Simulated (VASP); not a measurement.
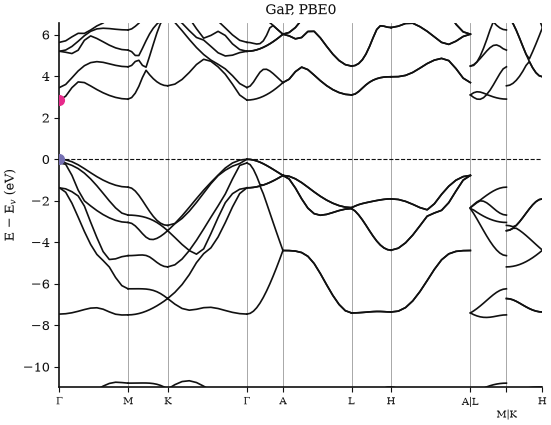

Band structure of wurtzite GaP, space group P6_3mc (No. 186), 4 atoms in the cell (a = 3.842 Å, c = 6.333 Å (hexagonal axes)). VASP 6.6.1; PBE0, VASP PAW PBE potentials, release 64 (Ga_d, P), no spin polarisation, no spin-orbit coupling, 6×6×4 k mesh, 520 eV cutoff, Gaussian smearing of 0.02 eV. Energies are counted from the top of the valence band.

The bands leave a gap. The gap along this path is 2.85 eV and direct: both edges lie at Γ. At M the lowest conduction band lies only 0.05 eV higher. Two bands meet at the valence-band top at Γ: it is doubly degenerate (spin aside). The next level lies only 0.18 eV lower. The top valence band spans 3.2 eV and the lowest conduction band 2.0 eV. The direct gaps are 4.47 eV at A, 5.88 eV at H and 2.85 eV at Γ.

The PAW data sets were made with another functional. The k mesh is thin for exact exchange. The usual form of GaP is zincblende. The cell was derived from a database entry in an earlier step, so it needn't be the measured one.

Time and hardware: the PBE0 band structure behind this (4 atoms in its input) took 3.2 h (wall time) on one MPI rank of Intel Xeon 6975P-C (Granite Rapids). Command: `mpirun -np 1 vasp_std > vasp.out`. The host was shared with other jobs.
